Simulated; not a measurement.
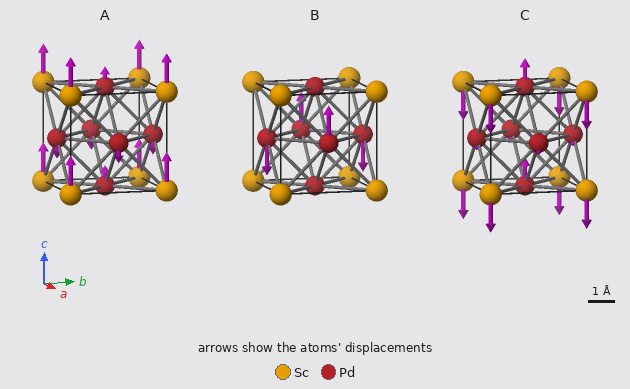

Three optical modes of a crystal of ScPd₃ at 0.98 times its rest volume at the zone centre, in no order (one member of each degenerate set). The purple arrows are the displacements of the atoms (eigenvector over the root of the mass), of arbitrary overall length and sign. The picture is a ball-and-stick view of the cell of the calculation, seen slightly off an axis.

These are results of an electronic-structure code, DFT LDA, scalar-relativistic, plane waves, PAW, not measurements. Settings: plane-wave cutoff 420 eV; k-point mesh 12 × 12 × 12; occupations fermi dirac; smearing width 0.15 eV; no spin polarisation.

The frequencies depend somewhat on the k-mesh and the smearing.

Question: Rank the modes by frequency, softest first.

Answer: B (152 cm⁻¹), C (181 cm⁻¹), A (235 cm⁻¹). B, T₂u: The Sc atoms stay at rest; all motion is along c; atoms of one kind move against one another, with no net shift of their sublattice. C, T₁u: All motion is along c; the kinetic energy is shared as Pd 56 %, Sc 44 %. A, T₁u: All motion is along c; the kinetic energy is shared as Pd 56 %, Sc 44 %. The crystal is metallic in this run.

The LDA phonon run behind this took 5.7 min of wall time on one thread of Arm Neoverse V1, with a peak memory of 2.2 GiB. Launch command: `dft run input.yaml --threads 1 --pin off --max-ram 3072MiB --backend cpu --events-out ev --progress --plain --runs-dir out`. The host was shared, and the program was a development build.
